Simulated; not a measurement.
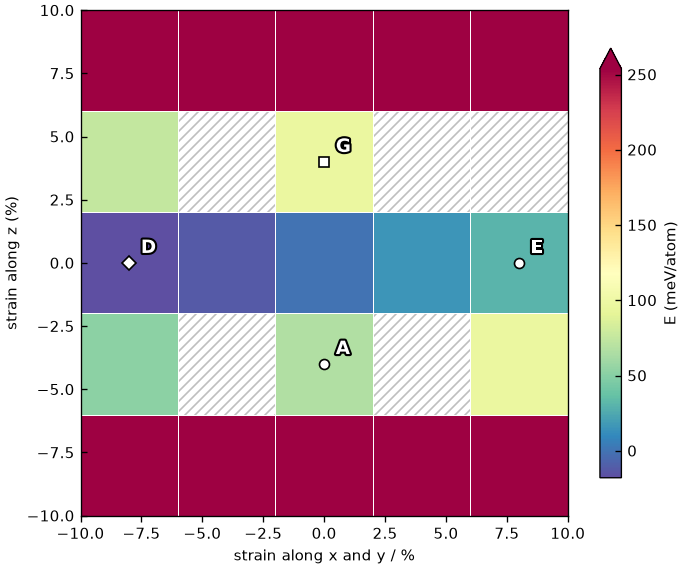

AuCN (P6mm, No. 183; 3 atoms in the cell). The cell is strained homogeneously, by one strain along x and y and another along z, with fractional coordinates fixed (x along [1 0 0], z along [0 0 1] of the conventional cell). Coordinates scanned: (1) strain along x and y; (2) strain along z. The grid has 5 × 5 points. At 5 points there is no value. Points are written as (first, second). Energies: meV/atom, counted from the unstrained cell. The D3 coefficients switch with the coordination numbers inside this range, which puts artificial structure into the map. The reference cell is the one listed in the database, not relaxed at this level. The calculation used an electronic-structure code, DFT PBE+D3(BJ), scalar-relativistic, plane waves, PAW. Settings: cutoff 420 eV, k-mesh 9×9×6 in the order of the run's cell vectors, gaussian smearing 0.05 eV, no spin polarisation.

In the figure: one coloured cell a grid point, one colour for all values above the top of the scale, hatched blanks where no value was computed, lettered points.

### Rank the lettered points by energy, lowest first.

D (−18 meV/atom), E (31 meV/atom), A (66 meV/atom), G (96 meV/atom).
